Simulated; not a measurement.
**A series of single points on GaAs**

System: GaAs (R3m, 2 atoms in the cell).
Method: DFT LDA, scalar-relativistic, plane waves, PAW, PAW set soft_1, no spin polarisation.

The 6 runs differ only in the geometry, by an even scaling of the cell at fixed fractional positions. The structure derives from an entry of the Crystallography Open Database.

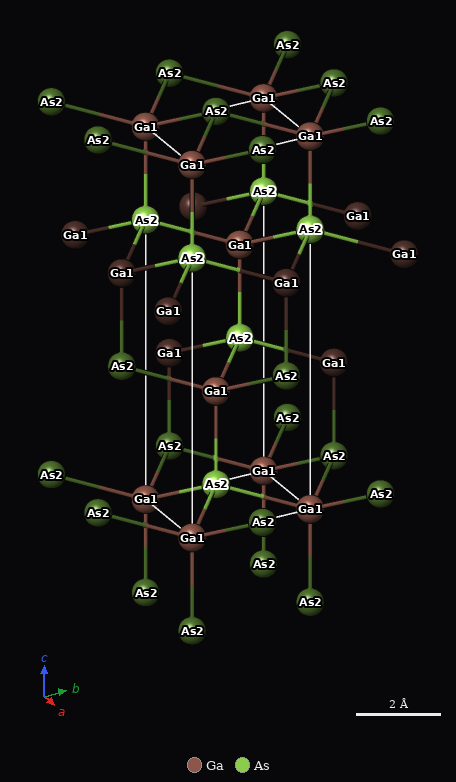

Figure 1. The structure of run 4 (ball-and-stick view of the cell 3 times as large as that of the calculation, set on its symmetry axes, seen slightly off an axis; neighbours outside the cell are drawn fainter; atoms are numbered from 1 in the order of the input).

**Input of run 4**
```yaml
crystal:
  lattice:
    - [0.0, 2.8774298053, 2.8774298053]
    - [2.8774298053, 0.0, 2.8774298053]
    - [2.7293380846, 2.7293380846, 0.1480917206]
  atoms:
    - { symbol: Ga, position: [0.0, 0.0, 0.0] }
    - { symbol: As, position: [0.75, 0.75, 0.75] }
basis:
  ecutwfc: 420
kpoints:
  mp_grid: { grid: [12, 12, 12] }
hamiltonian:
  xc: lda
  pseudopotentials: { kind: paw, paw: { folder: soft_1 } }
scf:
  occupations: { method: gaussian, width: 0.05 }
output:
  forces: true
  stress: true
  eigenvalues: true
```

Command:
```bash
dft run input.yaml --threads 1 --pin off --max-ram 2048MiB --backend cpu --events-out ev --progress --plain --runs-dir out
```

Run 2 differs from it as follows:
```diff
-    - [0.0, 2.8774298053, 2.8774298053]
-    - [2.8774298053, 0.0, 2.8774298053]
-    - [2.7293380846, 2.7293380846, 0.1480917206]
+    - [0.0, 2.7712644196, 2.7712644196]
+    - [2.7712644196, 0.0, 2.7712644196]
+    - [2.6286366774, 2.6286366774, 0.1426277421]
```

**Results, with one run withheld**

```tsv
run	volume per atom (Å³)	free energy per atom, from the lowest run given (meV)	pressure (GPa)	gap on the mesh (eV)
1	18.467	204.68	20.66	0.54
2	19.640	?	?	?
3	20.812	23.10	5.65	0.38
4	21.985	0.00	0.90	0.34
5	23.157	6.91	−2.61	0.26
6	24.330	36.08	−5.22	0.16
```

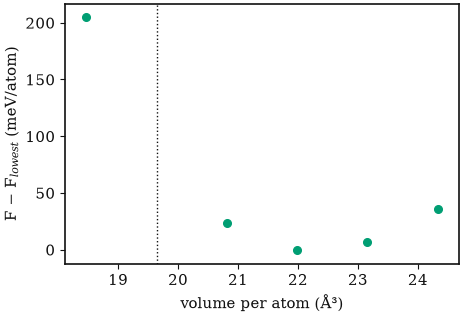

Figure 2. Free energy per atom of the runs given; the dotted line marks run 2.

What should run 2 give?

A cubic polynomial in V^(−2/3) (the Birch–Murnaghan form), fitted to the 5 runs given, misses them by at most 0.01 meV per atom. With x = V^(−2/3) − 0.12898 Å⁻², it reads F = 4.0126 + 3681.4 x + 7.1778e+05 x² + 1.7006e+06 x³ (meV per atom). At run 2 it gives 86.50 meV per atom, and the run itself gives 86.60. The slope of the fit gives a pressure −dF/dV of 12.02 GPa there, and the run prints 12.03 GPa. The fit has its minimum at 22.255 Å³ per atom, where V d²F/dV² gives 72 GPa. Cell shape and fractional positions are held, so this is the stiffness under even scaling; the relaxed bulk modulus wasn't computed. The gap on the mesh goes, without turning, from 0.54 eV in run 1 to 0.16 eV in run 6; run 2 has 0.46 eV. These are gaps of this functional on this mesh, which can miss the band edges; they aren't the measured gap.

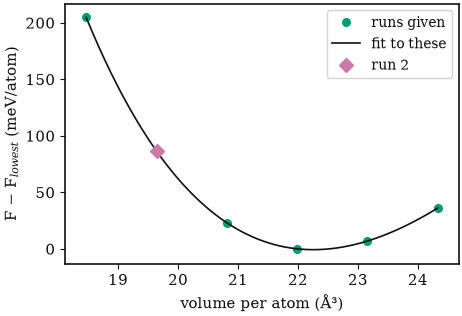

Figure 3. The fit and the withheld run.

**Output, shortened to warnings, some set-up lines, iterations and results (run 2)**
```
Warning: [file] the record states the generating functional pbe (its physics header spells it `PBE`), which answers neither for hamiltonian.xc's functional nor for the lda family's — results may be inconsistent (PPs are generated against a specific XC)
Warning: [file] the record states the generating functional pbe (its physics header spells it `PBE`), which answers neither for hamiltonian.xc's functional nor for the lda family's — results may be inconsistent (PPs are generated against a specific XC)
Basis set: ecut = 420 eV, 765 PW (Γ)
Symmetry: 6 space group operations
k-points: 189 of 1728 (time reversal used)
Initial density: superposition of atomic densities (chi_scale 0.1, normalization cell, long waves kept (reshape's long-wave potential 0.00 eV rms))
[...]
SCF iter   1: F=—  HF=-8481.211809 eV  |F-HF|=—  |Δ(HF+E_count)|=         —  Δρ=4.65e-2  dr2=5.79e-1  ethr=3.10e-3  ⟨swp⟩=5.8  Hψ=16597  notcnv=0
SCF iter   2: F=—  HF=-8481.055160 eV  |F-HF|=—  |Δ(HF+E_count)|=   1.57e-1  Δρ=1.97e-2  dr2=8.74e-2  ethr=2.07e-3  ⟨swp⟩=2.0  Hψ=5670  notcnv=0
SCF iter   3: F=—  HF=-8481.033165 eV  |F-HF|=—  |Δ(HF+E_count)|=   2.20e-2  Δρ=4.26e-3  dr2=2.68e-3  ethr=3.12e-4  ⟨swp⟩=3.4  Hψ=6920  notcnv=0
SCF iter   4: F=—  HF=-8481.031419 eV  |F-HF|=—  |Δ(HF+E_count)|=   1.75e-3  Δρ=7.46e-4  dr2=1.45e-4  ethr=9.56e-6  ⟨swp⟩=2.0  Hψ=6778  notcnv=0
SCF iter   5: F=—  HF=-8481.031384 eV  |F-HF|=—  |Δ(HF+E_count)|=   3.54e-5  Δρ=3.65e-4  dr2=2.68e-5  ethr=5.17e-7  ⟨swp⟩=2.9  Hψ=5953  notcnv=0
SCF iter   6: F=—  HF=-8481.031380 eV  |F-HF|=—  |Δ(HF+E_count)|=   4.07e-6  Δρ=7.28e-5  dr2=1.30e-6  ethr=9.56e-8  ⟨swp⟩=2.0  Hψ=6048  notcnv=0
SCF iter   7: F=—  HF=-8481.031380 eV  |F-HF|=—  |Δ(HF+E_count)|=   1.04e-7  Δρ=1.77e-5  dr2=5.49e-8  ethr=3.57e-10  ⟨swp⟩=6.7  Hψ=18576  notcnv=0
SCF iter   8: F=-8481.031380 eV  HF=-8481.031380 eV  |F-HF|=2.71e-10  |Δ(HF+E_count)|=   9.75e-9  Δρ=1.98e-6  dr2=7.79e-10  ethr=1.96e-10  ⟨swp⟩=4.0  Hψ=12130  notcnv=0
SCF 1 converged in 8 iterations: F = -8481.031380 eV  dr2 = 7.79e-10
SCF converged after 8 iterations
Free energy (F): -8481.031380 eV
Harris-Foulkes:  -8481.031380 eV  (|F-HF|=2.71e-10)
Internal energy: -8481.031380 eV  (E = F + TS)
E sigma→0 (E₀):  -8481.031380 eV
Fermi energy:    9.964297 eV
--- Per-component energies (eV) ---
  E_band       = -284.452055
  E_kinetic    = 215.086939
  E_local      = -3468.105876  (includes V_loc(G=0)·N_el)
  E_nonlocal   = -480.656475
  E_hartree    = 2055.363712
  E_xc         = -135.858653
  E_vxc        = -133.705932  (∫ρ·V_xc dr)
  E_paw        = -3847.571835  (= ΣΔE_a)
  E_vpaw       = -527.797070  (= ΣTr[D̂ρ^β])
  E_aug_tail   = -0.000242  (compensation charges beyond the density's cutoff)
  E_ewald      = -2823.092662
  E_core_change = 3.803710  (= ΣΔE_core)
  E_smearing   = -0.000000  (= −TS)
  E_closure    = 0.000000  (closes the sum)
  Σ components = -8481.031380   (vs F -8481.031380, Δ=0.00e0)
--- Forces (eV/Å), atoms counted from 1 ---
  atom   1  Ga    -0.84983203    -0.84983203     0.84983203
  atom   2  As     0.84983689     0.84983689    -0.84983689
  max |Σ_I F_I| component: 4.86e-6 eV/Å
--- Stress (GPa, compression-positive) ---
       12.032511       6.933682      -6.933682
        6.933682      12.032511      -6.933682
       -6.933682      -6.933682      12.032511
  P = ⅓ Tr σ = 12.0325 GPa (120.325 kbar)
```

The program warns: the PAW datasets were made with another functional.

Cost: 6 timed runs behind this (LDA single point; inputs of 2 atoms) took 26 to 31 s of wall time each (median 29 s), on one thread of Arm Neoverse N1. The hosts were shared with other jobs. The program was a development build.
